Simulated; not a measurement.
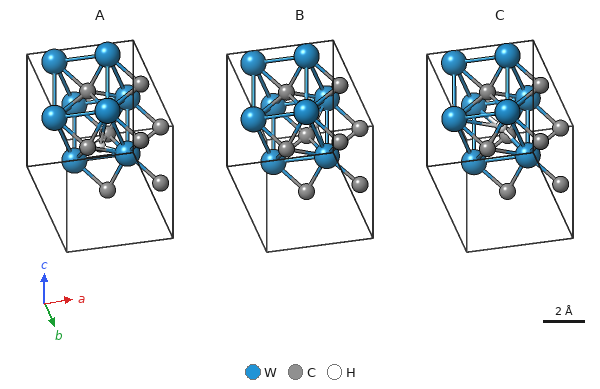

3 geometries from one relaxation of a defect cell of composition HW8C8, in shuffled order. The picture is a ball-and-stick view of the cell of the calculation (origin shifted), seen from a free direction.

Case: H interstitial, charge +0, atoms relaxed.

Theory: DFT PBEsol, scalar-relativistic, plane waves, PAW. Settings: plane-wave cutoff 420 eV; k-point mesh 4 × 5 × 5; occupations gaussian; smearing width 0.1 eV; mesh shifted by (0.5, 0, 0); no spin polarisation; atoms relaxed in a fixed cell; force threshold 0.02 eV/Å; at most 60 steps.

**Put them in the order of the run, from the start to the converged end.**

A, C, B. They are steps 0, 6, 14, at +2.594 eV per cell of the calculation, +0.513 eV per cell of the calculation relative to the last. The largest move is that of the H atom, 1.48 Å along [2 −1 1]. Largest moves by element: H 1.48 Å, W 0.13 Å, C 0.11 Å. The cell doesn't change. Near-neighbour distances that change, for instance: H–W 1.562 → 3.047 Å, H–W 2.820 → 1.742 Å, H–W 2.785 → 1.742 Å, C–H 1.447 → 2.047 Å. New near contacts form: H–W (2.78 → 1.74 Å). Near contacts open: H–W (1.56 → 3.05 Å). After 13 accepted moves (14 points after the start) the energy has fallen by 2.594 eV per cell of the calculation. The largest force component goes from 7.3 to 0.00046 eV/Å. 1 step only repeated the SCF at the same geometry.

Limits of the set-up: the periodic images lie only 5.7 Å apart, so the values are limited by the cell's size.

Time and hardware: the PBEsol relaxation behind this (17 atoms in its input) took 9.8 min of wall time on 4 threads of Intel Xeon at 2.5 GHz (Skylake/Cascade Lake), with a peak memory of 0.98 GiB. The command was `dft run input.yaml --threads 4 --pin off --max-ram 10240MiB --backend cpu --events-out ev --progress --plain --runs-dir out`. The host was shared, and the program was a development build.
